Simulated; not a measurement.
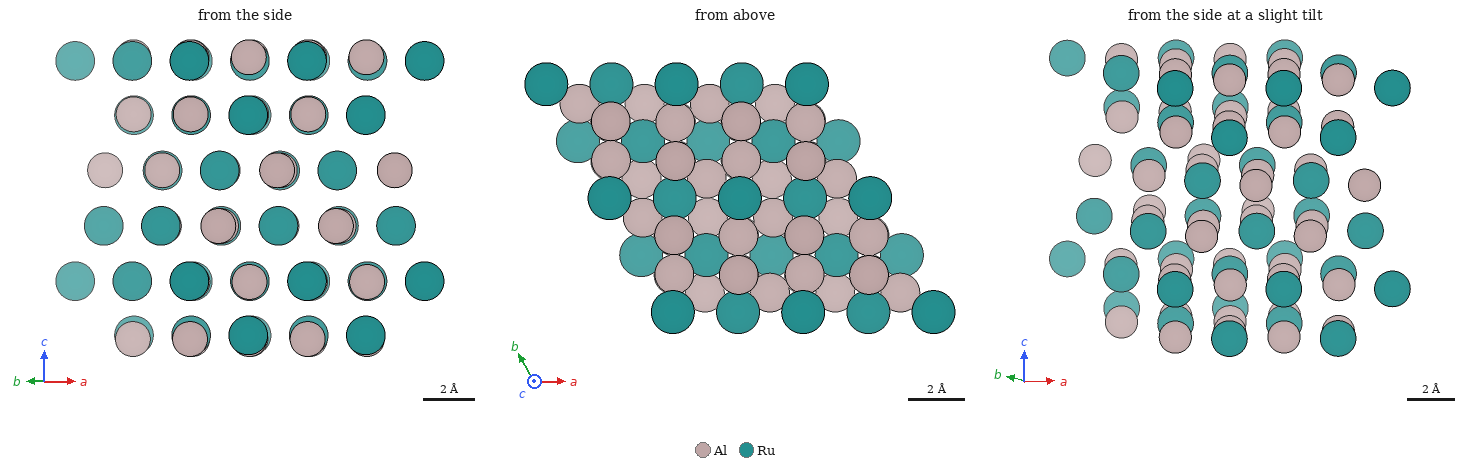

A spheres-only picture of a periodic slab, seen from the side, from above and from the side at a slight tilt. The surface normal points up in side views; the vacuum is left out. 2×2 cells are drawn in the plane, with atoms at the edges repeated.

The cell holds 12 Al, 6 Ru. The slab was cut from bulk Al2Ru (Fddd).

Name the terminations.

The top face ends in Al and Ru, the bottom face in Al and Ru. The two faces are alike.

What is the thickness of the slab?

About 11 Å from the lowest to the highest atom.

State the number of planes and their content from above.

Six planes: Al2Ru / Al2Ru / Al2Ru / Al2Ru / Al2Ru / Al2Ru.

Index the surface.

(0 0 1).

Electronic-structure method: DFT PBE, scalar-relativistic, plane waves, PAW. Parameters: plane waves to 420 eV, k-points on a 9×9×1 grid, Gaussian smearing of 0.05 eV, no spin polarisation.

State the work functions.

4.48 eV on both faces.

Its origin is a structure based on an entry of the Materials Project, from which, or from its relaxed cell, a slab was cut. The atoms were relaxed in a fixed cell with DFT PBE, scalar-relativistic, plane waves, PAW.

Cost: the PBE relaxation behind this (18 atoms in its input) took 13 min on 2 threads of AMD EPYC 7R43 (Zen 3), with a peak memory of 1.7 GiB. Launch command: `dft run input.yaml --threads 2 --pin off --max-ram 5120MiB --backend cpu --events-out ev --progress --plain --runs-dir out`. The host was shared, so the time is rough. The program was a development build.
